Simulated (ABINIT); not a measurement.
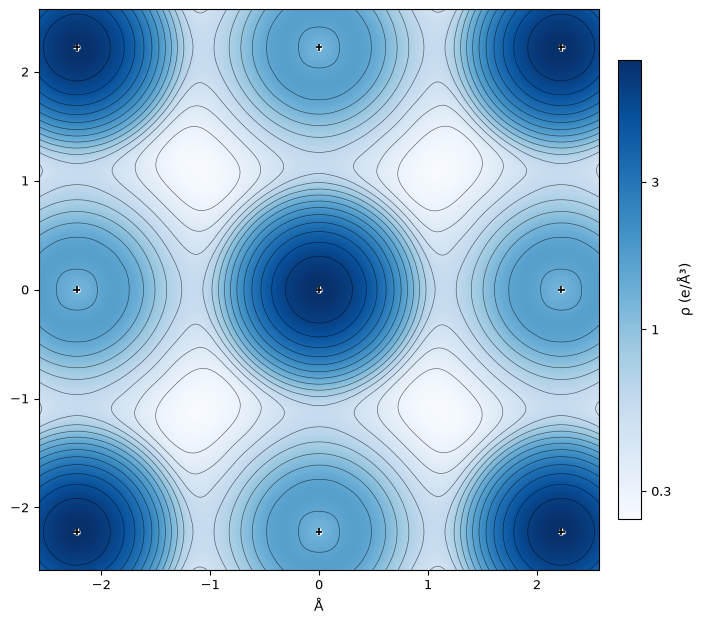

The valence electron density on a plane through atoms (crosses mark nuclei in the plane).

These are results of Kohn-Sham DFT of a periodic cell, r2SCAN, JTH PAW PBE v2.0 in ABINIT, not measurements.

Candidates:
A. TaC, a = 4.45 Å, b = 4.45 Å, c = 4.45 Å, α = 90.00°, β = 90.00°, γ = 90.00°. Space group Fm-3m; computed pressure about 6 GPa in this cell.
B. CdTe, a = 6.41 Å, b = 6.41 Å, c = 6.41 Å, α = 90.00°, β = 90.00°, γ = 90.00°. Space group F-43m; computed pressure about 3 GPa in this cell.

Which system is this?

Answer. Candidate A: TaC on the (100) plane of the conventional cell, which holds Ta and C. Ta–C (2.22 Å): ρ is about 0.57 e/Å³ halfway.

Of two timed runs behind this (r2SCAN single point; inputs of 2 atoms), the shorter took 2.5 min of wall time and the longer 2.7 min, on one thread of Arm Neoverse V1. The hosts were shared with other jobs.
